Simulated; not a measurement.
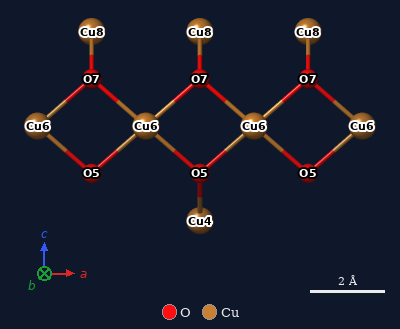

Starting structure of a slab of composition CuO (cut from the Cccm phase). A ball-and-stick model of the atoms within 5.8 Å of the atom that moves most (axes of the 2 × 3 repeat of the cell, outlined in the plane, without the vacuum), seen along the b axis.

Case: clean slab, lower half held. The slab is the (0 0 1) face of CuO. 4 atoms are held fixed.

Computed with an electronic-structure code, DFT PBE, scalar-relativistic, plane waves, PAW.

The input:
```yaml
crystal:
  lattice:
    - [2.9486966771, 0.0, 0.0]
    - [0.0129800001, 2.9486681083, 0.0]
    - [0.0, 0.0, 26.0148310884]
  atoms:
    - { symbol: O, position: [0.5057974922, 0.5057743909, 0.3267366977] }
    - { symbol: Cu, position: [0.0057978926, 0.5057978926, 0.3762404983] }
    - { symbol: O, position: [0.505798293, 0.5058213943, 0.425744299] }
    - { symbol: Cu, position: [0.5058217947, 0.0058217947, 0.4752480997] }
    - { symbol: O, position: [0.5058452964, 0.5058221951, 0.5247519003] }
    - { symbol: Cu, position: [0.0058456968, 0.5058456968, 0.574255701] }
    - { symbol: O, position: [0.5058460972, 0.5058691985, 0.6237595017] }
    - { symbol: Cu, position: [0.5058695989, 0.0058695989, 0.6732633023] }
basis:
  ecutwfc: 420
kpoints:
  mp_grid: { grid: [10, 10, 1] }
hamiltonian:
  xc: pbe
scf:
  occupations: { method: gaussian, width: 0.1 }
output:
  forces: true
  eigenvalues: true
  write_density: true
  write_potential: true
  elf: true
  volumetric_format: npy
relax:
  adjacent_minimum: "off"
  f_tol: 0.03
  max_steps: 70
  constraints: [{ sites: [0, 1, 2, 3] }]
efield:
  axis: 3
  dipole_correction: true
  ramp_width: 0.04
```

Run as
```bash
dft run input.yaml --threads 2 --pin off --max-ram 5120MiB --backend cpu --events-out ev --progress --plain --runs-dir out
```

Q: Predict the outcome.

A: The largest move is that of Cu8, 0.11 Å along the normal (−c). By element the largest moves are Cu 0.11 Å, O 0.01 Å. The cell doesn't change. Near-neighbour distances that change, for instance: O7–Cu8 1.958 → 1.886 Å. Bond angles that change, for instance: Cu8–O7–Cu8 97.7° → 102.9°, O7–Cu8–O7 97.7° → 102.9°. After 4 geometry steps the energy has fallen by 36.3 meV per cell of the calculation. Largest force component left free by the constraints: 0.64 eV/Å at the start, 0.0007 eV/Å at the end.

After the run, drawn alike:

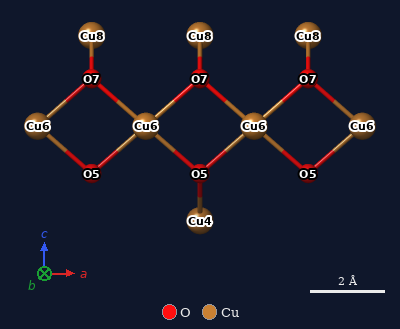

Time and hardware: a run of the PBE relaxation behind this (8 atoms in its input) took 4.2 min (wall time) on 2 threads of Arm Neoverse V1, with a peak memory of 0.78 GiB. The host was shared, and the program was a development build.
